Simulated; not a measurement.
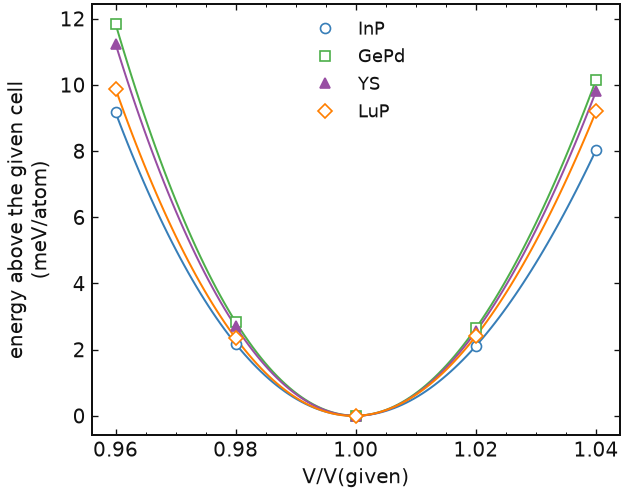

Plotted: energy above the given cell against V/V(given), with one curve for each compound, for GePd, InP, LuP and YS (all in space group Fm-3m (No. 225)).

Calculation: plane-wave density functional theory, PAW datasets, Gaussian smearing 0.05 eV: equation of state, the given cell scaled in volume with shape and atoms relaxed at each volume (as far as symmetry leaves them free); third-order Birch-Murnaghan fit. Level: PBEsol, no spin polarisation.

| setting | value |
| --- | --- |
| PAW set | soft_2 |
| wave cutoff | 420 eV |
| k mesh | 10×10×10 |

V(given) differs: InP 20.34 Å³/atom, GePd 16.88 Å³/atom, YS 20.34 Å³/atom, LuP 20.22 Å³/atom.

**Order the curves by fitted bulk modulus, smallest first.**

InP 84, LuP 94, YS 103, GePd 130 GPa.

The computed values:

InP:
| V/V(given) | energy above the given cell (meV/atom) |
| --- | --- |
| 0.96 | 9.17 |
| 0.98 | 2.18 |
| 1.00 | 0.00 |
| 1.02 | 2.11 |
| 1.04 | 8.03 |

GePd:
| V/V(given) | energy above the given cell (meV/atom) |
| --- | --- |
| 0.96 | 11.85 |
| 0.98 | 2.84 |
| 1.00 | 0.00 |
| 1.02 | 2.65 |
| 1.04 | 10.15 |

YS:
| V/V(given) | energy above the given cell (meV/atom) |
| --- | --- |
| 0.96 | 11.24 |
| 0.98 | 2.70 |
| 1.00 | 0.00 |
| 1.02 | 2.55 |
| 1.04 | 9.81 |

LuP:
| V/V(given) | energy above the given cell (meV/atom) |
| --- | --- |
| 0.96 | 9.88 |
| 0.98 | 2.35 |
| 1.00 | 0.00 |
| 1.02 | 2.41 |
| 1.04 | 9.20 |

Time and hardware: 20 of the runs behind this (PBEsol single point; inputs of 2 atoms) took 0.88 to 3.5 s of wall time each (median 1 s), on 4 threads (processor not recorded). The program was a development build.
